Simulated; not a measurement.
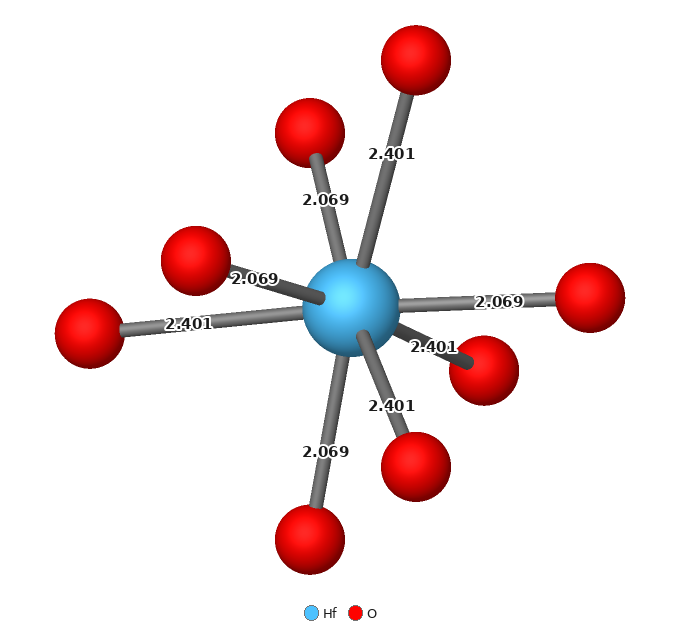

The surroundings of site Hf1 (at 0.500, 0.500, 0.500) in HfO2 (P4_2/nmc, No. 137), with bond lengths in Å.

Source of the atomic positions: the end point of a relaxation at a target pressure of 2 GPa with DFT PBE, scalar-relativistic, plane waves, PAW.

```yaml
crystal:
  lattice:
    - [3.59452, 0.00000, 0.00000]
    - [0.00000, 3.59452, 0.00000]
    - [0.00000, 0.00000, 5.23295]
  atoms:
    - { symbol: Hf, position: [0.50000, 0.50000, 0.50000] }
    - { symbol: Hf, position: [0.00000, 0.00000, 0.00000] }
    - { symbol: O, position: [0.00000, 0.50000, 0.69578] }
    - { symbol: O, position: [0.50000, 0.00000, 0.80422] }
    - { symbol: O, position: [0.50000, 0.00000, 0.30422] }
    - { symbol: O, position: [0.00000, 0.50000, 0.19578] }
```

Bond valence s = exp((R0 − d)/b), R0 fitted to published crystal structures with b = 0.37 Å; R0 in Å: Hf4+–O 1.921.

Question: Calculate the bond-valence sum of Hf1 from the bonds drawn.

Answer: 4 × 0.670 + 4 × 0.273 = 3.77 v.u., against a formal valence of 4: underbonded (bonds long for this ion) by 0.23.

Question: And over the whole structure?

Answer:
```csv
site,"x, y, z",formal valence,bond-valence sum,difference
Hf1,"0.500, 0.500, 0.500",+4,3.82,-0.18
O1,"0.000, 0.500, 0.696",−2,1.91,-0.09
```

These sums include all anions within 5 Å. The global instability index (root mean square of the differences over all atoms) is 0.12 v.u.: moderate strain, common in real structures. Cells relaxed with PBE tend to have slightly long bonds, which would lower such sums; a cell held at other lengths needn't follow.

Cost: the run behind this (6 atoms in its input) took 22 s on one thread of Intel Xeon 6975P-C (Granite Rapids), with a peak memory of 0.45 GiB. The command was `dft run input.yaml --threads 1 --pin off --max-ram 2560MiB --backend cpu --events-out ev --progress --plain --runs-dir out`. The host was shared, so the time is rough. The program was a development build.
